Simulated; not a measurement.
# Run report: ZnSe, geometry relaxation

System: ZnSe (F-43m, 2 atoms in the cell).
Method: DFT, PBE, plane waves, PAW, no spin polarisation.

The structure derives from an entry of the Crystallography Open Database. Some settings of this run were made unusual or wrong on purpose. Figures and captions count atoms from 1; the log counts them from 0 in places.

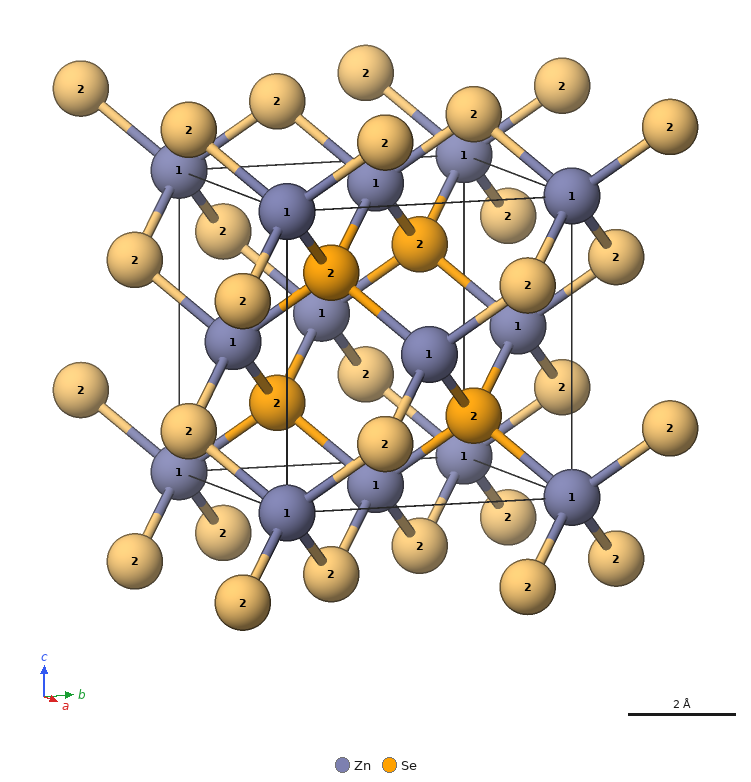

*The input geometry (ball-and-stick view of the cell 4 times as large as that of the calculation, set on its symmetry axes, seen slightly off an axis; neighbours outside the cell are drawn fainter; atoms are numbered from 1 in the order of the input).*

**Input file**
```yaml
crystal:
  lattice:
    - [0.0, 2.8659201405, 2.8659201405]
    - [2.8659201405, 0.0, 2.8659201405]
    - [2.8659201405, 2.8659201405, 0.0]
  atoms:
    - { symbol: Zn, position: [0.0, 0.0, 0.0] }
    - { symbol: Se, position: [0.75, 0.75, 0.75] }
basis:
  ecutwfc: 420
kpoints:
  mp_grid: { grid: [8, 7, 9] }
hamiltonian:
  xc: pbe
scf:
  occupations: { method: fixed }
  max_iter: 75
output:
  forces: true
  eigenvalues: true
  stress: true
relax:
  adjacent_minimum: "off"
  f_tol: 0.001
  max_steps: 60
  cell: { stress_tol: 0.01 }
```

Launched with:
```bash
dft run input.yaml --threads 1 --pin off --max-ram 3072MiB --backend cpu --events-out ev --progress --plain --runs-dir out
```

**The program's output**
```
Warning: crystal.symmetry: narrowed to the stabiliser of the k-point mesh — unitary ops 24 → 1; excluded 23 operations that carry a point of the 8×7×9 mesh (shift [0, 0, 0]) off the mesh (the run samples exactly the mesh kpoints.mp_grid names, as under crystal.symmetry.detect: false, and its converged state has the mesh's symmetry, not the crystal's; ε∞, the Born charges and the force constants of a linear response (`dielectric:` by the response, `phonons.method: dfpt`) are averaged over those of the crystal's operations that the state keeps within a tolerance, where `mesh_tensors`, `unaveraged_element` or `gamma_mean_max_change_ev_ang2` stands beside them; a row that `dielectric.field_direction` solves alone is averaged likewise, with nothing beside; a Γ-centred mesh of equal divisions is mapped onto itself by every operation and keeps the whole group, as does a half-shifted one under kpoints.further_shifts: images)
The last accepted step is kept in [file] (removed where the run ends without a failure and the disk answers)
Engine: dft, x86_64-unknown-linux-gnu
Pseudopotentials: kind: paw
Pseudopotential: Zn, paw, valence charge 12, recommended cutoff 420 eV (normal), Zn.paw
Pseudopotential: Se, paw, valence charge 16, recommended cutoff 420 eV (normal), Se.paw
Functional definition: PBE
  parameter kappa = 0.804
  parameter beta = 0.06672455060314922
  exchange = pbe_x(kappa = kappa, mu = beta*pi^2/3)
  correlation = pbe_c(beta = beta)
Crystal: 2 atoms, lattice volume = 47.078 Å³
Basis set: ecut = 420 eV, 941 PW (Γ), exchange–correlation on 60×60×60 points (8 copies of the dense FFT grid, shifted against one another)
Bands: 18, of which v1, the nominal top of the filled ones, is band 14 counted from 1 (13 counted from 0)
Symmetry: 1 space group operations
k-points: 253 of 504 (time reversal used)
Non-local potential: Zn, projectors of the file, l = 0: 2, l = 1: 2, l = 2: 3, l = 3: 1
Non-local potential: Se, projectors of the file, l = 0: 2, l = 1: 2, l = 2: 3, l = 3: 1
PAW form: soft (Blöchl's): semilocal exchange-correlation on the pseudo side does not see the compensation charge
PAW one-centre angular grid: Zn, 590 points (default); XC on 64 Gauss nodes
PAW one-centre angular grid: Se, 590 points (default); XC on 64 Gauss nodes
Initial density: superposition of atomic densities (neutral atoms: chi_scale 0, normalization atom), corrected by the library's trained network
Initial wavefunctions: pseudopotential atomic-orbital guess
Functional: x = pbe(κ = 0.804, μ = 0.2195149727645171), c = pbe(β = 0.06672455060314922)
SCF iter   1: F=—  HF=-8789.536598 eV  |F-HF|=—  |Δ(HF+E_count)|=         —  Δρ=8.01e-4  dr2=5.08e-4  ethr=1.77e-3  ⟨swp⟩=5.0  Hψ=20760  notcnv=0  defer=490
preconditioner: auto → none  [insulator: Δε(μ)=1.147 eV  Ē_g=11.752 eV  n_scr=14 (ndim 8)  ℏωp=23.0 eV  f_vac=0.132  ε∞_Penn≈4.8]
SCF iter   2: F=—  HF=-8789.536360 eV  |F-HF|=—  |Δ(HF+E_count)|=   2.38e-4  Δρ=4.18e-4  dr2=4.30e-5  ethr=1.81e-6  ⟨swp⟩=2.0  Hψ=8428  notcnv=0  defer=497
SCF iter   3: F=—  HF=-8789.536379 eV  |F-HF|=—  |Δ(HF+E_count)|=   1.87e-5  Δρ=1.85e-4  dr2=1.10e-5  ethr=1.54e-7  ⟨swp⟩=2.0  Hψ=6717  notcnv=0  defer=417
SCF iter   4: F=—  HF=-8789.536382 eV  |F-HF|=—  |Δ(HF+E_count)|=   3.08e-6  Δρ=7.82e-5  dr2=1.30e-6  ethr=3.95e-8  ⟨swp⟩=2.0  Hψ=6578  notcnv=0  defer=429
iter 5 did not close the SCF: its close was put off for the readings that it lacked (scf_convergence_deferred on its scf_iter line)
SCF iter   5: F=-8789.536387 eV  HF=-8789.536387 eV  |F-HF|=9.42e-8  |Δ(HF+E_count)|=   5.15e-6  Δρ=8.62e-6  dr2=2.41e-8  ethr=4.63e-9  ⟨swp⟩=2.0  Hψ=6831  notcnv=0  defer=483
SCF iter   6: F=-8789.536387 eV  HF=-8789.536387 eV  |F-HF|=3.11e-9  |Δ(HF+E_count)|=   1.09e-7  Δρ=2.51e-6  dr2=1.82e-9  ethr=8.61e-11  ⟨swp⟩=5.1  Hψ=20607  notcnv=0
SCF 1 converged in 6 iterations: F = -8789.536387 eV  dr2 = 1.82e-9
  greatest PAW one-centre occupation: 1.000 electrons in one spin orbital (limit 2), on the Se atom at site 1 (counted from 0), in its partial waves of l = 2
relax step   1: F+E_penalty+E_count = -8789.53638709 eV  Δ(F+E_penalty+E_count) = +0.000e0 eV  max|allowed force component| = 4.231e-4 eV/Å  Δτ_max = 0.0000 Å  P = +0.029 GPa  Ω = 47.078 Å³  (6 SCF iters, dr2 threshold 1.00e-7 eV, accepted)
Crystal: 2 atoms, lattice volume = 47.097 Å³
Initial density: handed on by an earlier stage of this run
Initial wavefunctions: those handed on with the density
iter 1 solved again at ethr=4.36e-10 eV; its pass at ethr=3.10e-3 eV (dr2=1.22e-7 eV) is discarded
SCF iter   1: F=—  HF=-8789.536386 eV  |F-HF|=—  |Δ(HF+E_count)|=         —  Δρ=1.48e-5  dr2=1.16e-7  ethr=4.36e-10  ⟨swp⟩=3.1  Hψ=25341  notcnv=0
preconditioner: auto → none  [insulator: Δε(μ)=1.153 eV  Ē_g=11.745 eV  n_scr=14 (ndim 8)  ℏωp=23.0 eV  f_vac=0.129  ε∞_Penn≈4.8]
SCF iter   2: F=—  HF=-8789.536383 eV  |F-HF|=—  |Δ(HF+E_count)|=   2.68e-6  Δρ=9.08e-6  dr2=2.33e-8  ethr=4.13e-10  ⟨swp⟩=2.0  Hψ=5942  notcnv=0
SCF iter   3: F=—  HF=-8789.536384 eV  |F-HF|=—  |Δ(HF+E_count)|=   6.82e-9  Δρ=3.54e-6  dr2=6.08e-9  ethr=8.33e-11  ⟨swp⟩=2.0  Hψ=6578  notcnv=0
SCF iter   4: F=-8789.536384 eV  HF=-8789.536384 eV  |F-HF|=1.56e-10  |Δ(HF+E_count)|=   1.05e-9  Δρ=1.49e-6  dr2=5.50e-10  ethr=1.30e-11  ⟨swp⟩=5.1  Hψ=20187  notcnv=0
SCF 2 converged in 4 iterations: F = -8789.536384 eV  dr2 = 5.50e-10
relax step   2: F+E_penalty+E_count = -8789.53638350 eV  Δ(F+E_penalty+E_count) = +3.589e-6 eV  max|allowed force component| = 3.192e-4 eV/Å  Δτ_max = 0.0000 Å  P = +0.007 GPa  Ω = 47.097 Å³  energy of the carried Pulay correction = -5.899e-6 eV  (4 SCF iters, dr2 threshold 3.63e-9 eV, accepted)
Initial wavefunctions: pseudopotential atomic-orbital guess (no wavefunctions were taken with the density)
iter 1 solved again at ethr=2.42e-8 eV; its pass at ethr=3.10e-3 eV (dr2=6.78e-6 eV) is discarded
SCF iter   1: F=—  HF=-8789.536393 eV  |F-HF|=—  |Δ(HF+E_count)|=         —  Δρ=2.10e-6  dr2=9.05e-10  ethr=2.42e-8  ⟨swp⟩=2.5  Hψ=31583  notcnv=0  defer=501
SCF iter   2: F=—  HF=-8789.536390 eV  |F-HF|=—  |Δ(HF+E_count)|=   2.52e-6  Δρ=5.29e-7  dr2=6.80e-11  ethr=3.23e-12  ⟨swp⟩=2.8  Hψ=8570  notcnv=0  defer=102
SCF iter   3: F=—  HF=-8789.536390 eV  |F-HF|=—  |Δ(HF+E_count)|=  1.56e-10  Δρ=8.26e-7  dr2=1.59e-10  ethr=2.43e-13 (applied; sched 1.00e-12)  ⟨swp⟩=2.0  Hψ=8096  notcnv=0  defer=102
SCF iter   4: F=—  HF=-8789.536390 eV  |F-HF|=—  |Δ(HF+E_count)|=  6.55e-11  Δρ=7.82e-8  dr2=4.97e-12  ethr=5.68e-13 (applied; sched 1.00e-12)  ⟨swp⟩=2.0  Hψ=6524  notcnv=0  defer=102
SCF iter   5: F=—  HF=-8789.536390 eV  |F-HF|=—  |Δ(HF+E_count)|=  1.82e-12  Δρ=4.85e-8  dr2=9.57e-13  ethr=1.77e-14 (applied; sched 1.00e-12)  ⟨swp⟩=2.0  Hψ=8068  notcnv=0  defer=102
SCF iter   6: F=-8789.536390 eV  HF=-8789.536390 eV  |F-HF|=0.00e0  |Δ(HF+E_count)|=  1.82e-12  Δρ=1.01e-8  dr2=2.66e-14  ethr=1.00e-12  ⟨swp⟩=6.4  Hψ=20565  notcnv=0
SCF 3 converged in 6 iterations: F = -8789.536390 eV  dr2 = 2.66e-14
relax step   3: F+E_penalty+E_count = -8789.53639020 eV  Δ(F+E_penalty+E_count) = -6.703e-6 eV  max|allowed force component| = 3.178e-4 eV/Å  Δτ_max = 0.0000 Å  P = +0.007 GPa  Ω = 47.097 Å³  stress off target by 9.90e-3 GPa  SCF on the basis re-selected at this cell (its energy is not comparable with the rows above)  (6 SCF iters)
```

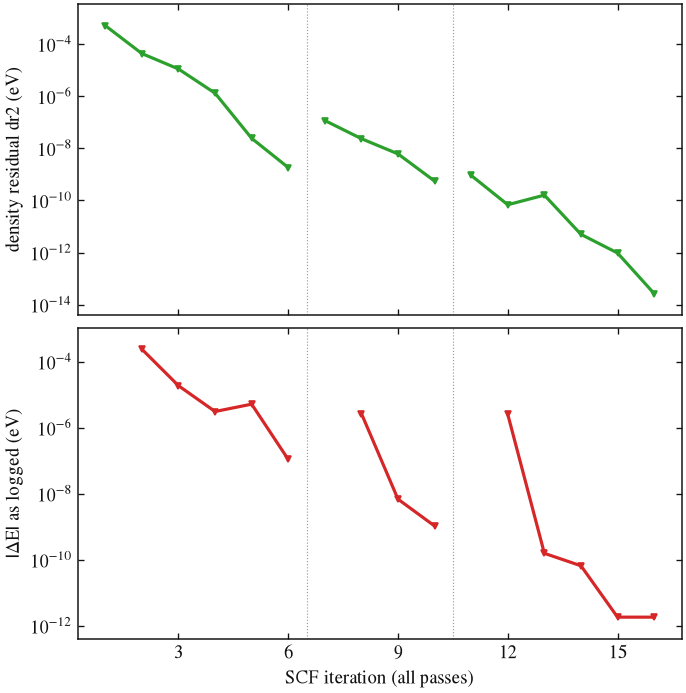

*Convergence of the self-consistent field: density residual dr2 and size of the energy change against the SCF iteration. The dotted lines part the SCF passes of the relaxation: geometry steps, rejected trials and re-solves on a re-selected basis.*

The passes take 6, 4 and 6 iterations.

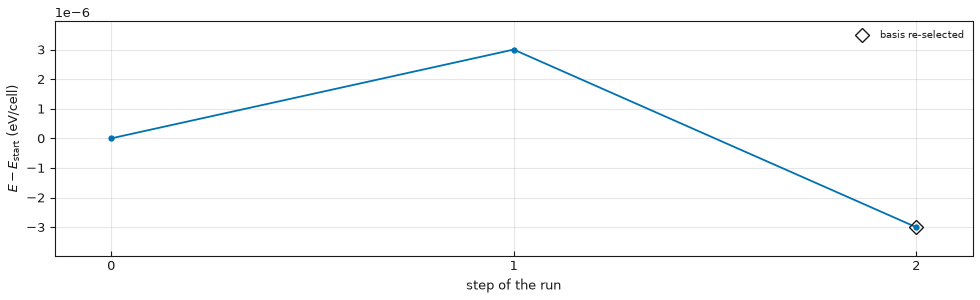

*Progress of the relaxation, step by step (the first geometry is step 0 here and step 1 in the log).*

The atoms keep their places (all moves are under 0.005 Å). The lattice vectors keep their values. The space group stays F-43m (No. 216). The energy rises by next to nothing (0.0 meV per cell of the calculation) in 1 geometry step. The largest force component goes from 0.00042 to 0.00032 eV/Å. Pressure: 0.03 GPa at the start and 0.01 GPa at the end. A last SCF at the same geometry on a re-selected plane-wave basis shifts the energy by next to nothing (0.0 meV per cell of the calculation).

```
basis re-selected at this cell: Δ(F+E_penalty+E_count) = -6.703e-6 eV, ΔP = -0.000 GPa vs the last step (what re-selecting the basis moved, of the pressure what is left beyond the Pulay correction that the steps carried, after the strain that the cell walked since its last selection, with what the two solves' SCF thresholds leave and, on support functions, any second-order correction that the steps lacked; it is no measure of the basis error at this ecutwfc). This SCF's stress stands 9.90e-3 GPa from its target on what of the cell is left free (relax.cell.stress_tol is 1.00e-2 GPa) and its largest allowed force component is 3.18e-4 eV/Å (relax.f_tol is 1.00e-3 eV/Å): within both
SCF converged after 6 iterations
Free energy (F): -8789.536390 eV
Harris-Foulkes:  -8789.536390 eV  (|F-HF|=0.00e0)
Internal energy: -8789.536390 eV  (E = F + TS)
E sigma→0 (E₀):  -8789.536390 eV
Fermi energy:    6.318330 eV
--- Per-component energies (eV) ---
  E_band       = -391.722529
  E_kinetic    = 249.337418
  E_local      = -4442.139073  (includes V_loc(G=0)·N_el)
  E_nonlocal   = 18.691991
  E_hartree    = 2055.468504
  E_xc         = -241.029264
  E_vxc        = -149.655195  (∫ρ·V_xc dr)
  E_paw        = -3739.770374  (= ΣΔE_a)
  E_vpaw       = -178.893745  (= ΣTr[D̂ρ^β])
  E_aug_tail   = -0.000934  (compensation charges beyond the density's cutoff)
  E_ewald      = -2690.094657
  E_smearing   = -0.000000  (= −TS)
  E_closure    = -0.000000  (closes the sum)
  Σ components = -8789.536390   (vs F -8789.536390, Δ=0.00e0)
--- Forces (eV/Å), atoms counted from 1 ---
  atom   1  Zn     0.00010460     0.00031776     0.00003065
  atom   2  Se    -0.00010460    -0.00031775    -0.00003065
  max |Σ_I F_I| component: 2.82e-9 eV/Å
--- Stress (GPa, compression-positive) ---
        0.007782       0.000007       0.002042
        0.000007       0.005340       0.000536
        0.002042       0.000536       0.007868
  P = ⅓ Tr σ = 0.0070 GPa (0.070 kbar)
--- Band table (eV; the first three rows and the last of 253) ---
  k-point 0: bands = ["-40.4640", "-40.4639", "-40.4639", "-40.4601", "-40.4601", "-6.7303", "-0.1039", "-0.1038", "-0.1038", "0.2367", "0.2368", "6.3177", "6.3182", "6.3183", "7.4710", "12.1367", "12.1373", "12.1381"]
  k-point 1: bands = ["-40.4640", "-40.4639", "-40.4638", "-40.4601", "-40.4601", "-6.6554", "-0.0973", "-0.0921", "-0.0921", "0.2357", "0.2358", "5.2109", "6.2031", "6.2036", "8.3477", "12.0467", "12.3338", "12.3345"]
  k-point 2: bands = ["-40.4640", "-40.4639", "-40.4638", "-40.4601", "-40.4601", "-6.4548", "-0.0644", "-0.0643", "-0.0577", "0.2360", "0.2360", "3.7151", "5.9402", "5.9408", "8.9454", "12.5198", "12.6889", "12.6897"]
  k-point 252: bands = ["-40.4641", "-40.4637", "-40.4636", "-40.4601", "-40.4600", "-5.7539", "-0.0332", "0.1122", "0.1371", "0.2719", "0.4325", "1.7512", "3.9971", "4.2073", "9.8309", "10.2918", "15.7783", "16.2891"]
--- Relaxed structure (2 steps of the walk, 2 accepted, 1 SCFs on fresh bases) ---
  F+E_penalty+E_count = -8789.53639020 eV   max|allowed force component| = 3.178e-4 eV/Å   (the final SCF, on the basis selected at the relaxed cell)
  cell:  # Å, volume = 47.0970 Å³
    - [0.00014167976561107624, 2.866142970089672, 2.8664144788084633]
    - [2.8665508469716694, -8.624470933039961e-6, 2.8665647830450074]
    - [2.8663454872749328, 2.8660879146294795, 0.0001967352258033318]
  atoms:
    - { symbol: Zn, position: [-4.874229058318883e-6, 1.0722672521884783e-5, -1.0772013412526279e-5] }
    - { symbol: Se, position: [0.7500048742290584, 0.7499892773274781, 0.7500107720134127] }
```

**Trajectory as extended XYZ (Å, eV, eV/Å), 3 frames, from step=1 to step=3**
```
2
Lattice="0.0000 2.8659 2.8659 2.8659 0.0000 2.8659 2.8659 2.8659 0.0000" Properties=species:S:1:pos:R:3:forces:R:3 step=1 energy=-8789.53639 pressure_GPa=0.03
Zn    0.0000    0.0000    0.0000    0.0002   0.0004   0.0001
Se    4.2989    4.2989    4.2989   -0.0002  -0.0004  -0.0001
2
Lattice="0.0001 2.8661 2.8664 2.8666 -0.0000 2.8666 2.8663 2.8661 0.0002" Properties=species:S:1:pos:R:3:forces:R:3 step=2 energy=-8789.53638 pressure_GPa=0.01
Zn    0.0000    0.0000    0.0000    0.0001   0.0003   0.0000
Se    4.2998    4.2992    4.2999   -0.0001  -0.0003   0.0000
2
Lattice="0.0001 2.8661 2.8664 2.8666 -0.0000 2.8666 2.8663 2.8661 0.0002" Properties=species:S:1:pos:R:3:forces:R:3 step=3 energy=-8789.53639 pressure_GPa=0.01
Zn    0.0000    0.0000    0.0000    0.0001   0.0003   0.0000
Se    4.2998    4.2992    4.2999   -0.0001  -0.0003   0.0000
```

**What the run reported**

| quantity | value |
| --- | --- |
| outcome | converged |
| space group (tolerance 0.01 Å) | F-43m (216) |
| electrons treated | 28 |
| free energy | −8789.5364 eV |
| Fermi energy | 6.318 eV |
| gap on the k-point mesh | 1.15 eV |
| pressure | 0.01 GPa |
| final volume | 47.10 Å³ |
| largest force (length of the vector) at the end | under 0.001 eV/Å |
| final cell | a = 4.054 Å, b = 4.054 Å, c = 4.053 Å, α = 60.00°, β = 60.00°, γ = 60.00° |
| hardware | 1 thread of Intel Xeon (Granite Rapids), 32 GiB of memory available, shared host |
| wall time | 27 s |
| peak memory | 0.59 GiB |

A setting was made wrong on purpose: a mesh that breaks the symmetry (`kpoints.mp_grid.grid`). The mesh lacks the symmetry of the lattice, so spurious forces and shear stress can appear. The program still converged; that alone doesn't make its numbers results for the intended system. The program warns: the k-point mesh lowers the symmetry that the run can use.
